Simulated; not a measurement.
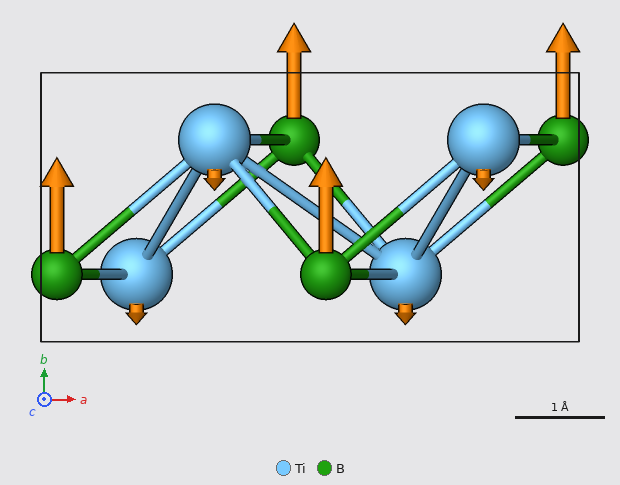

One vibrational mode of solid TiB at the zone centre. The orange arrows give the relative displacements of the atoms. The picture is a ball-and-stick view of the cell of the calculation, seen along the c axis.

Theory: DFT PBE, scalar-relativistic, plane waves, PAW. Set-up: plane-wave cutoff 420 eV; k-point mesh 6 × 12 × 8; occupations fermi dirac; smearing width 0.15 eV; no spin polarisation.

The frequencies depend somewhat on the k-mesh and the smearing.

### What mode is this, and where does it lie in the spectrum?

This is the B₂u mode at 494 cm⁻¹, optical level 13 of 20, counted from below (close levels taken together), infrared-active by symmetry. The B sublattice moves against the Ti sublattice, along b; the kinetic energy is shared as B 82 %, Ti 18 %. In this calculation the crystal has no gap, so free carriers would screen its infrared response.

The PBE phonon run behind this took 30 min of wall time on one thread of Intel Xeon at 2.5 GHz (Skylake/Cascade Lake), with a peak memory of 2 GiB. The host was shared, and the program was a development build.
